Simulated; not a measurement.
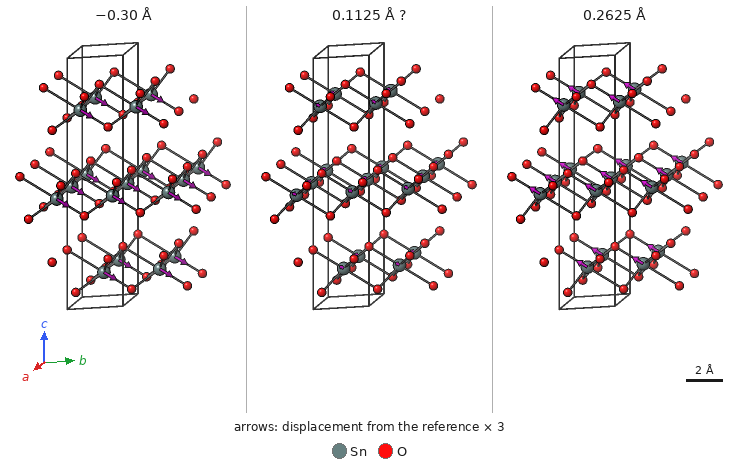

A scan of crystalline SnO2 (R-3m): the whole Sn sublattice is shifted rigidly, towards the nearest copy of atom 2 (O) at 2.125 Å, all else fixed. A ball-and-stick model of the conventional cell (3 times the calculation's cell), repeated 2 × 2 × 1 with one cell outlined, seen slightly off an axis. Purple arrows: displacements from the reference. Lengths and directions refer to the drawn axes.

These are results of an electronic-structure code, DFT r2SCAN, scalar-relativistic, plane waves, PAW, not measurements. Settings: plane-wave cutoff 500 eV; k-point mesh 12 × 12 × 12; occupations gaussian; smearing width 0.05 eV; no spin polarisation. Energies (free energies at the smearing named) are counted from the cell as listed in its source, which wasn't relaxed.

| displacement (Å) | E − E(ref) (meV/cell) |
| --- | --- |
| −0.3000 | 805 |
| −0.1500 | 171 |
| 0.0000 | 0 |
| 0.0750 | 41 |
| 0.1125 | ? |
| 0.1875 | 276 |
| 0.2250 | 412 |
| 0.2625 | 586 |

### One row is withheld. What is its energy?

A straight line between the two neighbours gives 119 meV/cell. A cubic through the four nearest rows (0.0000, 0.0750, 0.1875, 0.2250) gives, with Lagrange weights, (−0.1000)(0) + (0.7500)(41) + (0.6000)(276) + (−0.2500)(412) = 93 meV/cell. The calculation gives 94 meV/cell, so the cubic is 1 meV/cell too low and the straight line 25 meV/cell too high, as the curve bends upwards here.

The whole profile:

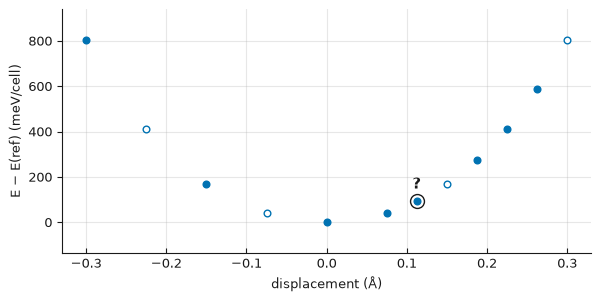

Limits of the set-up: without a dispersion correction the spacing of layers or molecules that only dispersion holds together is unreliable.

Run times: 8 of the runs behind this (r2SCAN single point; inputs of 3 atoms) took 37 s to 2.1 min of wall time each (median 83 s), on one thread of Intel Xeon Platinum 8259CL (Skylake/Cascade Lake). Launch command: `dft run input.yaml --threads 1 --pin off --max-ram 2560MiB --backend cpu --events-out ev --progress --plain --runs-dir out`. The hosts were shared, so the times are rough. The program was a development build.
